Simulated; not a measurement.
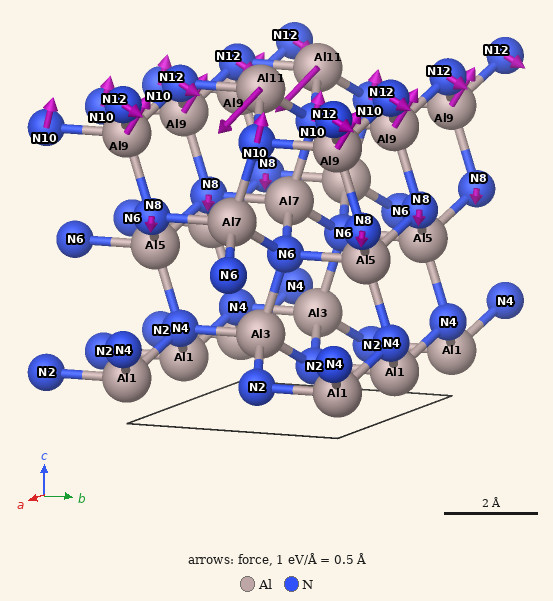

Starting geometry of a slab of composition AlN (cut from the P6_3mc phase) with the computed forces as purple arrows. The picture is a ball-and-stick view of the 2 × 1 repeat of the cell, outlined in the plane, without the vacuum, seen slightly off an axis.

Case: clean slab, lower half held. The slab is the (1 0 0) face of AlN. 6 atoms are held fixed.

Level of theory: DFT r2SCAN, scalar-relativistic, plane waves, PAW.

Input
```yaml
crystal:
  lattice:
    - [3.106665338, 0.0, 0.0]
    - [0.0, 4.9784048454, 0.0]
    - [0.0, 0.0, 23.277719242]
  atoms:
    - { symbol: Al, position: [0.0, 0.9983070976, 0.3651560495] }
    - { symbol: "N", position: [0.0, 0.6166929024, 0.3651560495] }
    - { symbol: Al, position: [0.5, 0.4983070976, 0.4036828925] }
    - { symbol: "N", position: [0.5, 0.1166929024, 0.4036828925] }
    - { symbol: Al, position: [0.5, 0.9983070976, 0.4807365785] }
    - { symbol: "N", position: [0.5, 0.6166929024, 0.4807365785] }
    - { symbol: Al, position: [0.0, 0.4983070976, 0.5192634215] }
    - { symbol: "N", position: [0.0, 0.1166929024, 0.5192634215] }
    - { symbol: Al, position: [0.0, 0.9983070976, 0.5963171075] }
    - { symbol: "N", position: [0.0, 0.6166929024, 0.5963171075] }
    - { symbol: Al, position: [0.5, 0.4983070976, 0.6348439505] }
    - { symbol: "N", position: [0.5, 0.1166929024, 0.6348439505] }
basis:
  ecutwfc: 500
kpoints:
  mp_grid: { grid: [9, 6, 1] }
hamiltonian:
  xc: r2scan
scf:
  occupations: { method: gaussian, width: 0.05 }
output:
  forces: true
  eigenvalues: true
  write_density: true
  write_potential: true
  elf: true
  volumetric_format: npy
relax:
  adjacent_minimum: "off"
  f_tol: 0.03
  max_steps: 70
  constraints: [{ sites: [0, 1, 2, 3, 4, 5] }]
efield:
  axis: 3
  dipole_correction: true
  ramp_width: 0.04
```

Run as
```bash
dft run input.yaml --threads 2 --pin off --max-ram 5120MiB --backend cpu --events-out ev --progress --plain --runs-dir out
```

> Is this structure relaxed? If not, where do the atoms go?

It isn't relaxed: the largest force vector, on Al11, is 2.92 eV/Å. The final displacements follow the starting forces only in part (cosine between the two patterns 0.81). The energy falls by 0.558 eV per cell of the calculation in 5 geometry steps. The largest force component left free by the constraints goes from 2.1 to 0.0048 eV/Å. The atom that moves furthest is Al11 (0.30 Å at 25° to the normal (−c side)). By element the largest moves are Al 0.30 Å, N 0.08 Å. The cell doesn't change. Among the contacts that change: Al11–N12 1.900 → 1.760 Å, N8–Al9 1.888 → 1.969 Å, Al9–N12 1.888 → 1.825 Å, Al7–N10 1.888 → 1.948 Å. Bond angles that change, for instance: Al7–N10–Al11 110.7° → 101.2°, N10–Al11–N12 108.2° → 116.1°, N12–Al9–N12 110.7° → 116.6°. Cost: 81 s on 2 threads of AMD EPYC 9R45 96-Core Processor (Zen 5), on a shared host, peak memory 1.4 GiB.
